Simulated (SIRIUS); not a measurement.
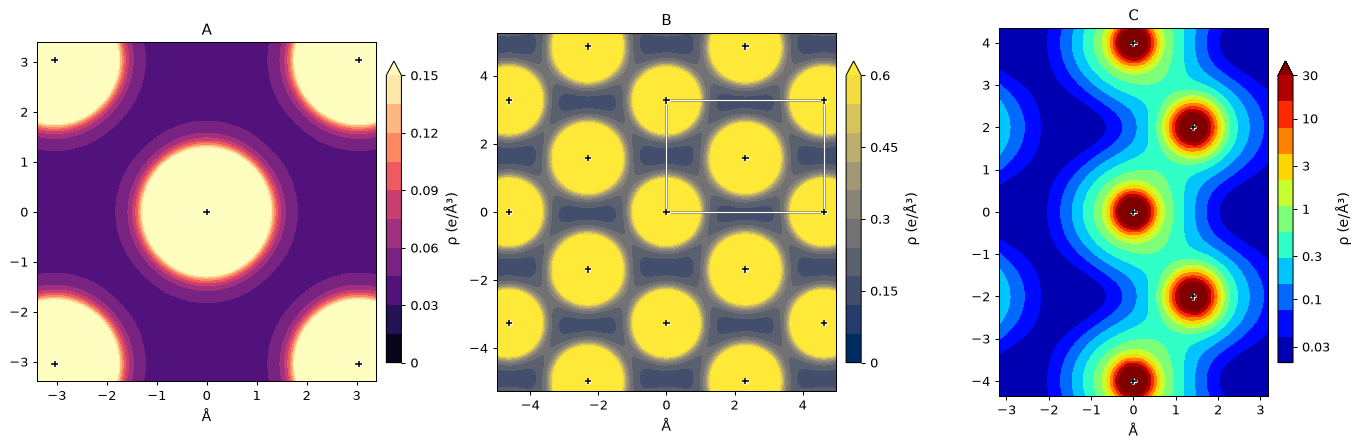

The electron density of 3 systems, each on a plane through atoms (crosses mark nuclei in the plane).

Method: Kohn-Sham DFT of a periodic cell, PBEsol, all-electron FP-LAPW (SIRIUS).

System 1: InPd, the (100) plane of the standardised cell. Space group P1; a cell that goes back to a database of computed crystals (as listed there, or changed since), not necessarily the ambient phase.

```
In Pd
1.0
     3.27188   -3.27188    0.00000
     3.27188    3.27188    0.00000
     0.00000    0.00000    3.27188
In Pd
2 2
Direct
  0.99323 0.00000 0.00838
  0.49323 0.50000 0.00838
  0.48789 0.00121 0.49185
  0.98789 0.50121 0.49185
```

System 2: Sr, the (001) plane of the conventional cell. Space group Fm-3m.

```
Sr
1.0
     6.08470    0.00000    0.00000
     0.00000    6.08470    0.00000
     0.00000    0.00000    6.08470
Sr
4
Direct
  0.00000 0.00000 0.00000
  0.50000 0.50000 0.00000
  0.50000 0.00000 0.50000
  0.00000 0.50000 0.50000
```

System 3: GaAs, the (011) plane of the conventional cell. Space group F-43m.

```xyz
8
Lattice="5.6537 0.0000 0.0000 0.0000 0.0000 -5.6537 0.0000 5.6537 0.0000" Properties=species:S:1:pos:R:3 pbc="T T T"
As    4.2403    1.4134   -4.2403
As    1.4134    4.2403   -4.2403
As    1.4134    1.4134   -1.4134
As    4.2403    4.2403   -1.4134
Ga    2.8268    0.0000   -2.8268
Ga    0.0000    2.8268   -2.8268
Ga    0.0000    0.0000    0.0000
Ga    2.8268    2.8268    0.0000
```

> Match each panel to its system.

Panel A is system 2, Sr: the plane holds Sr. Sr–Sr (4.30 Å): ρ at the midpoint is about 0.04 e/Å³. Panel B is system 1, InPd: the plane holds In and Pd. In–Pd (2.81 Å): ρ is about 0.27 e/Å³ halfway. Panel C is system 3, GaAs: the plane holds As and Ga. Ga–As (2.45 Å): ρ is about 0.49 e/Å³ halfway.

Time and hardware: 3 timed runs behind this (PBEsol single point) took 25 s to 3.1 min of wall time each, on one thread of Arm Neoverse V1 or Arm Neoverse V2. The hosts were shared with other jobs.
